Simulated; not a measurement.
# Calculations on Pt

**1. Relaxation**

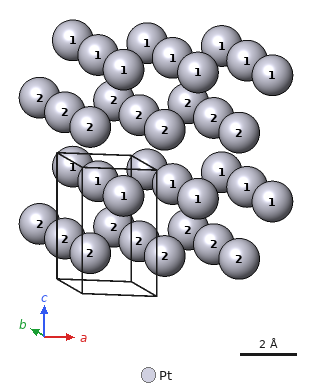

This is the input geometry for a relaxation of crystalline Pt (set up in P6_3/mmc). Style: spheres-only. Shown: the cell of the calculation, repeated 3 × 3 × 2 with one cell outlined, slightly off an axis.

Case: relaxed at 18 GPa.

Theory: DFT PBE, scalar-relativistic, plane waves, PAW.

Input file:
```yaml
crystal:
  lattice:
    - [2.7516366334, 0.0, 0.0]
    - [-1.3758183167, 2.3829872265, 0.0]
    - [0.0, 0.0, 4.6876992346]
  atoms:
    - { symbol: Pt, position: [0.6666666667, 0.3333333333, 0.75] }
    - { symbol: Pt, position: [0.3333333333, 0.6666666667, 0.25] }
basis:
  ecutwfc: 420
kpoints:
  mp_grid: { grid: [18, 18, 10] }
hamiltonian:
  xc: pbe
scf:
  occupations: { method: fermi_dirac, width: 0.15 }
output:
  forces: true
  stress: true
  eigenvalues: true
relax:
  adjacent_minimum: "off"
  f_tol: 0.001
  max_steps: 60
  cell: { stress_tol: 0.02, p_target: 18.0 }
```

Run as
```bash
dft run input.yaml --threads 1 --pin off --max-ram 3072MiB --backend cpu --events-out ev --progress --plain --runs-dir out
```

### What does the optimiser find from here?

The atoms keep their places relative to the cell (all moves are under 0.005 Å). Cell: a = b 2.752 → 2.721 Å (−1.1 %), c 4.688 → 4.622 Å (−1.4 %). Volume −3.6 %. Near-neighbour distances that change, for instance: Pt1–Pt2 2.832 → 2.795 Å, Pt1–Pt1 2.752 → 2.721 Å. The space group stays P6_3/mmc (No. 194). After 4 accepted moves (7 points after the start) the energy has risen by 83.8 meV per cell of the calculation. With the target pressure of 18 GPa, the enthalpy E + pV changes by −38.8 meV per cell of the calculation. All forces vanish by symmetry, so only the cell relaxes. The pressure goes from 7.01 to 18.00 GPa. The line search rejected the trial step at point 1 of the run, counted from 0. The SCF was repeated twice at an unchanged geometry on a basis and grid sized afresh for the cell, which shifted the energy by 0.6 meV per cell of the calculation at most. The run took 54 s on 1 thread of Arm Neoverse V1, on a shared host, peak memory 0.4 GiB.

The end point in the same view:

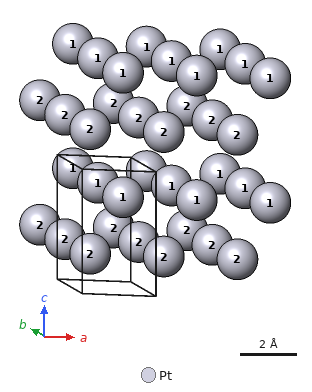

**2. Relaxation**

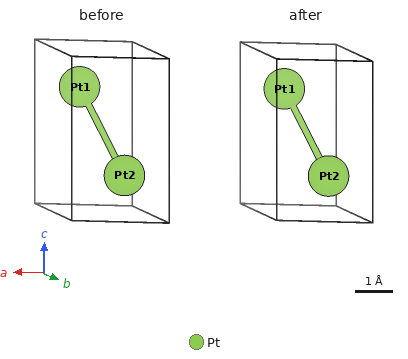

The structure of solid Pt (set up in P6_3/mmc) before (left) and after (right) a relaxation, at one scale.

Style: ball-and-stick. Shown: the cell of the calculation, from a free direction.

Case: relaxed at 35 GPa.

Method: DFT PBE, scalar-relativistic, plane waves, PAW.

Input file:
```yaml
crystal:
  lattice:
    - [2.7213712614, 0.0, 0.0]
    - [-1.3606856307, 2.3567766455, 0.0]
    - [0.0, 0.0, 4.6223982317]
  atoms:
    - { symbol: Pt, position: [0.6666666667, 0.3333333333, 0.75] }
    - { symbol: Pt, position: [0.3333333333, 0.6666666667, 0.25] }
basis:
  ecutwfc: 420
kpoints:
  mp_grid: { grid: [18, 18, 10] }
hamiltonian:
  xc: pbe
scf:
  occupations: { method: fermi_dirac, width: 0.15 }
output:
  forces: true
  stress: true
  eigenvalues: true
relax:
  adjacent_minimum: "off"
  f_tol: 0.001
  max_steps: 60
  cell: { stress_tol: 0.02, p_target: 35.0 }
```

Launched with:
```bash
dft run input.yaml --threads 1 --pin off --max-ram 3072MiB --backend cpu --events-out ev --progress --plain --runs-dir out
```

Describe what moved and what it gained.

Answer. Over 4 accepted moves (7 points after the start) the energy rises by 0.215 eV per cell of the calculation. With the target pressure of 35 GPa, the enthalpy E + pV changes by −73.2 meV per cell of the calculation. All forces vanish by symmetry, so only the cell relaxes. Pressure: 18.00 GPa at the start and 35.00 GPa at the end. The line search rejected the trial step at point 1 of the run, counted from 0. The SCF was repeated twice at an unchanged geometry on a basis and grid sized afresh for the cell, which shifted the energy by 0.8 meV per cell of the calculation at most. The atoms keep their places relative to the cell (all moves are under 0.005 Å). The volume changes by −4.5 %, with a = b 2.721 → 2.683 Å (−1.4 %), c 4.622 → 4.544 Å (−1.7 %). Some distances before and after: Pt1–Pt2 2.795 → 2.750 Å, Pt1–Pt1 2.721 → 2.683 Å. The space group stays P6_3/mmc (No. 194). The run took 57 s on 1 thread of Arm Neoverse V1, on a shared host, peak memory 0.39 GiB.

**3. Scan**

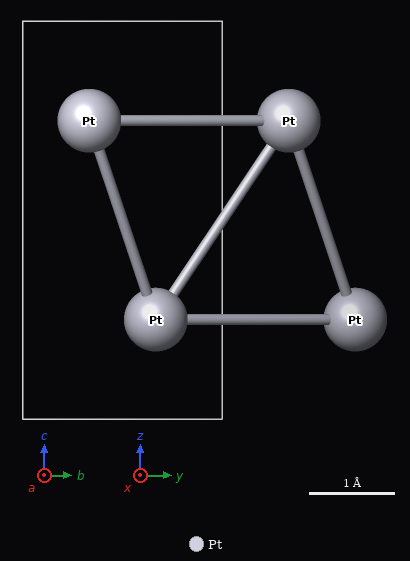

A crystal of Pt (P6_3/mmc): the ratio of the cell's length along z to its lengths across, counted as 1 for the reference, is changed at fixed volume (a c/a path), with the atoms kept at their fractional coordinates. x, y and z are the Cartesian axes of the input. The picture shows the reference cell. The picture is a ball-and-stick view of the cell of the calculation, repeated 2 × 2 × 1 with one cell outlined, seen along the a axis.

All numbers below come from DFT PBEsol, scalar-relativistic, plane waves, PAW. Set-up: plane-wave cutoff 420 eV; k-point mesh 30 × 30 × 14; occupations gaussian; smearing width 0.15 eV; no spin polarisation. Energies (free energies at the smearing named) are counted from the relaxed crystal.

Input file:
```yaml
crystal:
  lattice:
    - [2.7251696197, 0.0, 0.0]
    - [-1.3625848098, 2.3600661203, 0.0]
    - [0.0, 0.0, 4.7068056347]
  atoms:
    - { symbol: Pt, position: [0.6666666667, 0.3333333333, 0.75] }
    - { symbol: Pt, position: [0.3333333333, 0.6666666667, 0.25] }
basis:
  ecutwfc: 420
kpoints:
  mp_grid: { grid: [30, 30, 14] }
hamiltonian:
  xc: pbesol
scf:
  occupations: { method: gaussian, width: 0.15 }
output:
  forces: true
  stress: true
  eigenvalues: true
  write_density: true
  write_potential: true
  elf: true
  volumetric_format: npy
```

Command:
```bash
dft run input.yaml --threads 1 --pin off --max-ram 2560MiB --backend cpu --events-out ev --progress --plain --runs-dir out
```

**What energies does the calculation give (the relative ratio: 0.80, 0.85, 0.92, 0.96, 1.00, 1.05, 1.10, 1.20, 1.30)?**

```tsv
axial ratio over its reference value	ΔE (meV/atom)
0.80	150
0.85	95
0.92	34
0.96	9
1.00	0
1.05	21
1.10	80
1.20	298
1.30	639
```

Of the computed points the lowest is at the relative ratio 1.00, 0 meV/atom. The end points stand at 150 meV/atom (0.80) and 639 meV/atom (1.30). The distortion keeps the space group P6_3/mmc. At the relative ratio 1.30 the cell of the drawing goes a 2.725 → 2.497 Å, b 2.725 → 2.497 Å, c 4.707 → 5.606 Å.

The computed profile:

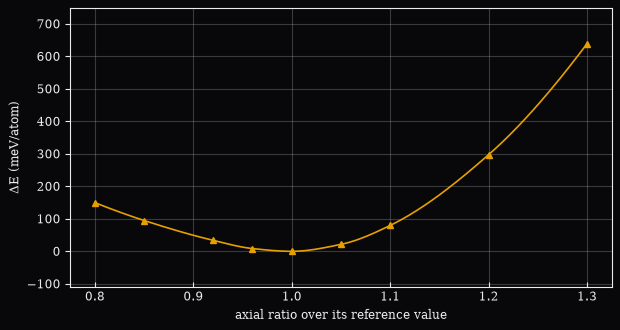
